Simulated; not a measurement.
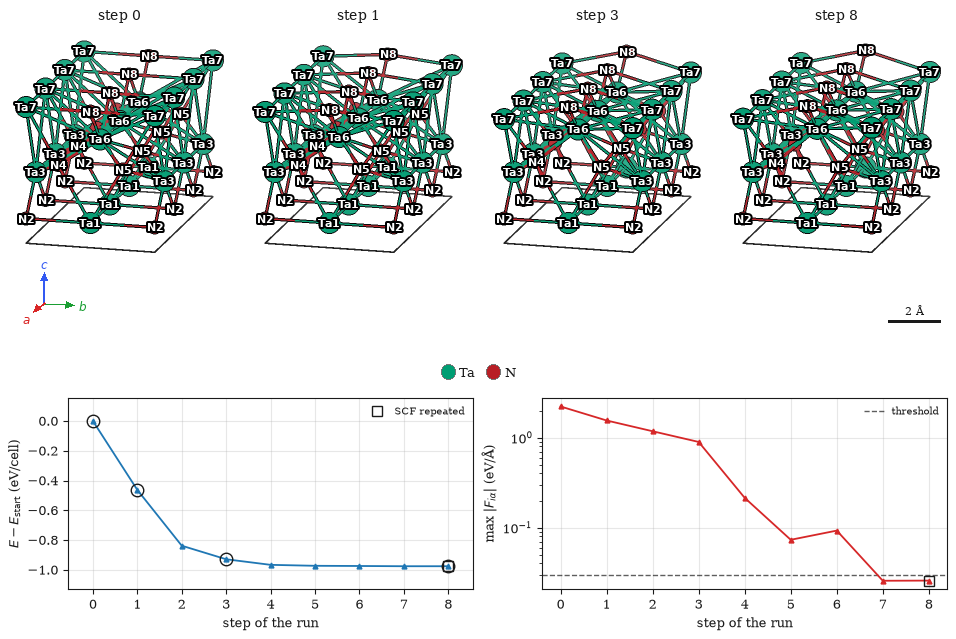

Frames of a constrained relaxation of a slab of composition TaN (cut from the P6/mmm phase), marked on the history of the run. The picture is a ball-and-stick view of the 3 × 1 repeat of the cell, outlined in the plane, without the vacuum, seen slightly off an axis.

Case: clean slab, lower half held. The slab is the (1 0 0) face of TaN. 3 atoms are held fixed.

Method: DFT PBEsol, scalar-relativistic, plane waves, PAW. (plane-wave cutoff 420 eV; k-point mesh 10 × 6 × 1; occupations gaussian; smearing width 0.1 eV; no spin polarisation; dipole correction; atoms relaxed in a fixed cell; force threshold 0.03 eV/Å; at most 70 steps)

Describe the path.

The energy falls by 0.976 eV per cell of the calculation in 7 accepted moves (8 points after the start). The largest force component left free by the constraints goes from 2.2 to 0.026 eV/Å. 1 step only repeated the SCF at the same geometry. Ta7 moves most: 0.47 Å along the normal (−c). Largest moves by element: Ta 0.47 Å, N 0.22 Å. The cell doesn't change. Some distances before and after: N4–Ta7 2.603 → 2.149 Å, Ta3–Ta7 3.337 → 2.921 Å, Ta1–Ta6 3.337 → 3.728 Å, Ta6–Ta7 3.337 → 3.041 Å. Bond angles that change, for instance: Ta7–N8–Ta7 180.0° → 150.2°, Ta6–N8–Ta7 90.0° → 80.2°, Ta1–N4–Ta7 180.0° → 171.3°. From step 0 to 1: Ta7 moves most (0.20 Å), energy −0.463 eV per cell of the calculation. From step 1 to 3: Ta6 moves most (0.31 Å), energy −0.466 eV per cell of the calculation. From step 3 to 8: N atoms move most (0.05 Å), energy −46.8 meV per cell of the calculation.

| step | E − E(0), meV/atom | largest force component, eV/Å | note |
| --- | --- | --- | --- |
| 0 | 0.00 | 2.2273 |  |
| 1 | -57.86 | 1.5555 |  |
| 2 | -104.72 | 1.1803 |  |
| 3 | -116.10 | 0.8976 |  |
| 4 | -120.79 | 0.2143 |  |
| 5 | -121.58 | 0.0732 |  |
| 6 | -121.75 | 0.0926 |  |
| 7 | -121.95 | 0.0256 |  |
| 8 | -121.95 | 0.0257 | same geometry, SCF repeated |

Timing: a run of the PBEsol relaxation behind this (8 atoms in its input) took 1.8 min on 2 threads of Intel Xeon Platinum 8488C (Sapphire Rapids), with a peak memory of 0.71 GiB. Launch command: `dft run input.yaml --threads 2 --pin off --max-ram 5120MiB --backend cpu --events-out ev --progress --plain --runs-dir out`. The host was shared with other jobs. The program was a development build.
